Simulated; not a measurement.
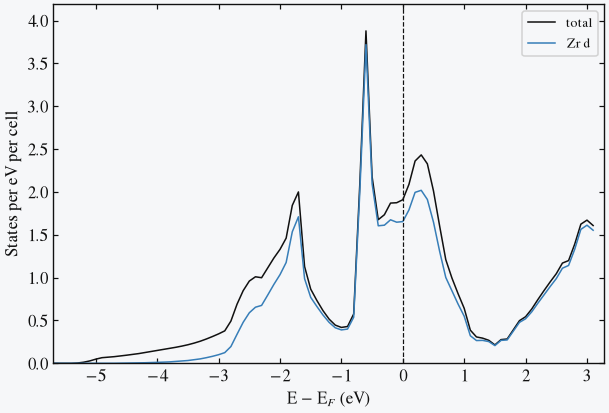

Density of states. Energies are counted from the Fermi level. The partial curves are projected on atomic shells.

System: bcc Zr, space group Im-3m (No. 229), 1 atom in the primitive cell.

```cif
data_structure
_symmetry_space_group_name_H-M 'Im-3m'
_symmetry_Int_Tables_number 229
_cell_length_a 3.6200
_cell_length_b 3.6200
_cell_length_c 3.6200
_cell_angle_alpha 90.000
_cell_angle_beta 90.000
_cell_angle_gamma 90.000
_cell_volume 47.44
loop_
_atom_site_label
_atom_site_type_symbol
_atom_site_symmetry_multiplicity
_atom_site_Wyckoff_symbol
_atom_site_fract_x
_atom_site_fract_y
_atom_site_fract_z
_atom_site_occupancy
Zr1 Zr 2 a 0.00000 0.00000 0.00000 1
```

Method: PBEsol-PBE, all-electron LAPW, point nuclei, non-collinear spin, ferromagnetic start that ends with little or no moment, no spin-orbit coupling, 8×8×8 k mesh in the self-consistent step, Fermi-Dirac smearing of 0.025 eV.

Metal or insulator, and how many states lie at the Fermi level?

It is a metal. The density of states at the Fermi level is about 2 per eV and cell (mean within 0.25 eV).

Where is the tallest peak in the window, and which states make it?

The tallest peak in the window is at −0.6 eV; by projected weight it is Zr d almost alone.

What carries the states at the Fermi level?

By projected weight, the states within 0.3 eV of the Fermi level are Zr d almost alone.

The density of states comes from the program's own step for it, whose mesh and broadening can differ from those of the self-consistent step. The k mesh is thin for a metal, so its Fermi level is uncertain by some hundredths of an eV. The cell is at −7 GPa in this functional. This isn't the form of Zr at room conditions, which is hcp. The k mesh is thin for a density of states, so fine features aren't converged.

The run behind this took 12 s (wall time) on one thread of AMD EPYC 9R45 (Zen 5), with a peak memory of 0.38 GiB. The command was `dft run input.yaml --threads 1 --pin off --max-ram 2560MiB --backend cpu --events-out ev --progress --plain --runs-dir out`. The host was shared, so the time is rough. The program was a development build.
